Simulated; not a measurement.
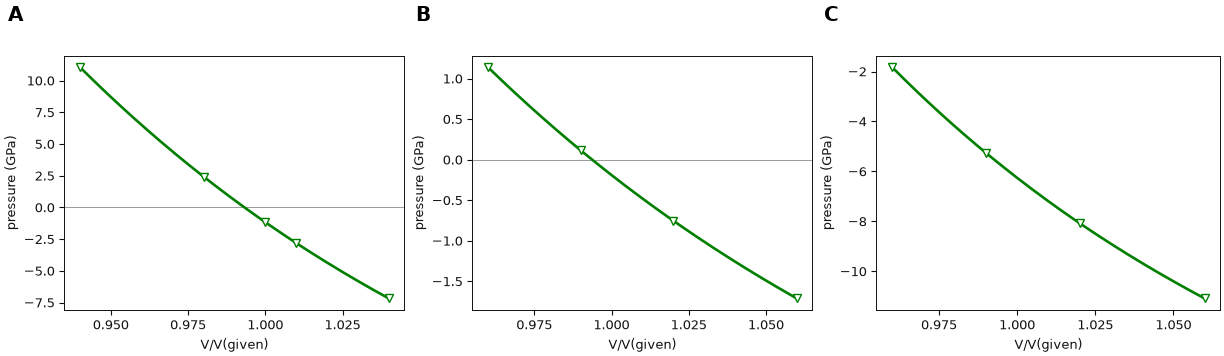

Each panel shows the pressure against V/V(given) for one of these solids: LaPd₃, Pm-3m (No. 221), 18.9 Å³/atom; MgI₂, P-3m1 (No. 164), 34.2 Å³/atom; SnIr, P6_3/mmc (No. 194), 19.3 Å³/atom.

Computed with an electronic-structure code: periodic Kohn-Sham DFT of a crystal at fixed atoms, scaled to the stated factor times the given cell; pressure positive in compression, energy less spherical unpolarised free atoms. Level: PBEsol.

Q: Match the panels to the solids.

A: A is SnIr (pressure from −7.2 GPa to 11.1 GPa); B is MgI₂ (pressure from −1.711 GPa to 1.142 GPa); C is LaPd₃ (pressure from −11.086 GPa to −1.825 GPa).

For LaPd₃, limits of the calculation: PAW files made with PBE; field gradient without spin-orbit coupling on heavy atoms; no gap: field gradients move with the k mesh; no spin-orbit coupling on heavy atoms; the volumes run don't bracket the minimum of the energy, so any equilibrium value is extrapolated.

For MgI₂, limits of the calculation: PAW files made with PBE; field gradient without spin-orbit coupling on heavy atoms; no spin-orbit coupling on heavy atoms; the atomic fractions, and in a volume scan the shape, are frozen while scaling, which makes layered, chain and framework solids too stiff.

For SnIr, limits of the calculation: field gradient without spin-orbit coupling on heavy atoms; no gap: field gradients move with the k mesh; no spin-orbit coupling on heavy atoms; the atomic fractions, and in a volume scan the shape, are frozen while scaling, which makes layered, chain and framework solids too stiff.

Cost: 13 timed runs behind this (inputs of 3 to 4 atoms) needed 4.6 to 76 s of wall time each (median 9.8 s), on one thread of Arm Neoverse V1 or Arm Neoverse V2. Launch command: `dft run input.yaml --threads 1 --pin off --max-ram 4096MiB --backend cpu --events-out ev --progress --plain --runs-dir out`. The hosts were shared, and the program was a development build.
